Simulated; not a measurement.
This input was run:

```
crystal:
  lattice:
    - [4.2734242343, 0.0, 0.0]
    - [-2.1367121172, 3.7008939481, 0.0]
    - [0.0, 0.0, 39.0194327051]
  atoms:
    - { symbol: Bi, position: [0.0, 0.0, 0.192211918] }
    - { symbol: Bi, position: [0.6666666667, 0.3333333333, 0.2371791618] }
    - { symbol: Se, position: [0.3333333333, 0.6666666667, 0.2977849322] }
    - { symbol: Bi, position: [0.0, 0.0, 0.3368431596] }
    - { symbol: Se, position: [0.6666666667, 0.3333333333, 0.3837410235] }
    - { symbol: Bi, position: [0.3333333333, 0.6666666667, 0.4306388874] }
    - { symbol: Se, position: [0.0, 0.0, 0.4696971148] }
    - { symbol: Bi, position: [0.6666666667, 0.3333333333, 0.5303028852] }
    - { symbol: Bi, position: [0.3333333333, 0.6666666667, 0.575270129] }
    - { symbol: Se, position: [0.0, 0.0, 0.6358758994] }
    - { symbol: Bi, position: [0.6666666667, 0.3333333333, 0.6749341268] }
    - { symbol: Se, position: [0.3333333333, 0.6666666667, 0.7218319907] }
    - { symbol: Bi, position: [0.0, 0.0, 0.7687298546] }
    - { symbol: Se, position: [0.6666666667, 0.3333333333, 0.807788082] }
basis:
  ecutwfc: 420
kpoints:
  mp_grid: { grid: [9, 9, 1] }
hamiltonian:
  xc: pbe
  dispersion: d3bj
scf:
  occupations: { method: gaussian, width: 0.1 }
output:
  forces: true
  eigenvalues: true
  write_density: true
  write_potential: true
  elf: true
  volumetric_format: npy
efield:
  axis: 3
  dipole_correction: true
  ramp_width: 0.04
```

Command:
```bash
dft run input.yaml --threads 8 --pin off --max-ram 15360MiB --backend cpu --events-out ev --progress --plain --runs-dir out
```

What does the potential across the slab give for the work function?

The work function is 5.09 eV at the right face and 4.22 eV at the left. The vacuum level is 0.86 eV higher at the right than at the left, so the slab carries a dipole along its normal; the ramp in the vacuum, at or near the edge of the plot, is the dipole correction that keeps each side flat. The outermost atoms are 24.0 Å apart, which leaves 15.0 Å of vacuum in a cell 39.0 Å high.

The atoms aren't at rest in this cell (largest force 0.3 eV/Å), so the relaxed material can differ. Spin-orbit coupling is left out, which matters for Bi.

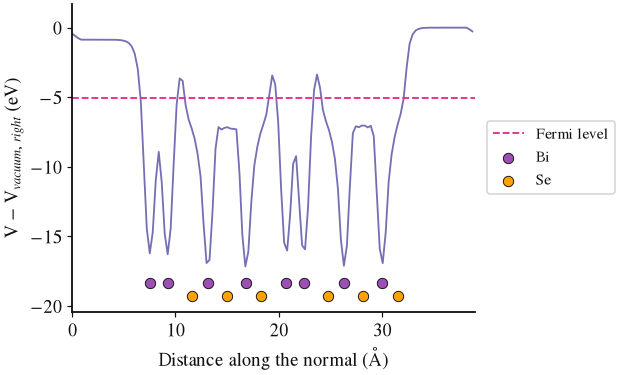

Plane-averaged electrostatic potential energy of an electron across the slab; circles at the bottom mark the heights of the atoms.

The PBE+D3(BJ) single point behind this (14 atoms in its input) needed 19 s on 8 threads of AMD EPYC 7B13 (Zen 3), with a peak memory of 3.3 GiB. The host was shared with other jobs. The program was a development build.
